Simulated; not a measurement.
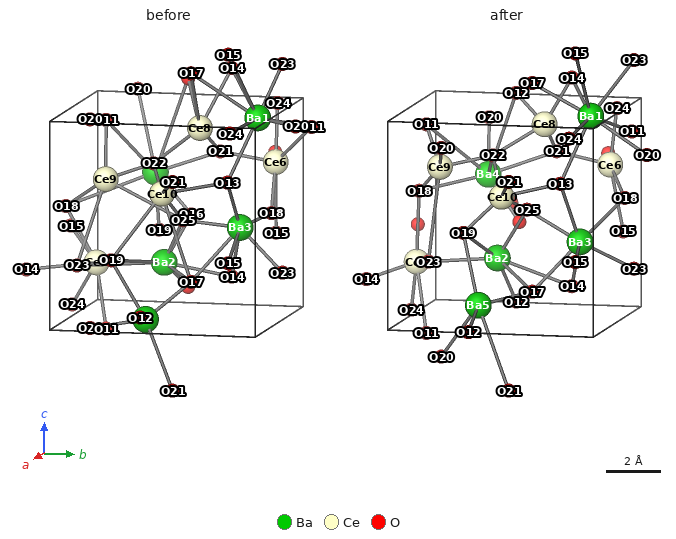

The structure of an amorphous cell of composition BaCeO$_{3}$ (coarse preliminary run) before (left) and after (right) a relaxation, at one scale.

A ball-and-stick model of the cell of the calculation, seen slightly off an axis.

These are results of an electronic-structure code, DFT PBE, scalar-relativistic, plane waves, PAW, not measurements. Settings: plane-wave cutoff 420 eV; k-point mesh 1 × 1 × 1; occupations gaussian; smearing width 0.1 eV; no spin polarisation; atoms relaxed in a fixed cell; force threshold 0.3 eV/Å; at most 10 steps.

**Summarise the run.**

The relaxation stopped without meeting its thresholds, so the last structure isn't shown to be converged. It used up its limit of 10 steps. The energy falls by 34.378 eV per cell of the calculation in 9 geometry steps. The largest force component goes from 4.5 to 0.74 eV/Å. O20 moves most: 1.29 Å along [−1 1 −3]. Largest moves by element: O 1.29 Å, Ce 1.10 Å, Ba 0.75 Å. The cell stays as it was. Near-neighbour distances that change, for instance: Ba5–Ce8 3.409 → 4.996 Å, Ce9–O20 3.604 → 2.271 Å, Ce8–O12 3.179 → 1.951 Å, Ce10–O19 3.201 → 1.993 Å. New near contacts form: Ba5–O16 (4.30 → 3.17 Å), Ce9–O20 (3.60 → 2.27 Å). Among the angles between lasting bonds that change: O18–Ce7–O24 115.4° → 162.7°, Ba1–O20–Ba5 144.4° → 98.5°, Ba2–O23–Ce7 63.5° → 109.3°. The run took 24 s on 8 threads of Arm Neoverse V1, with other jobs on the host, peak memory 0.64 GiB.

Limits of the set-up: the periodic images lie only 7.9 Å apart, so the values are limited by the cell's size; 4f states are treated without a Hubbard U.
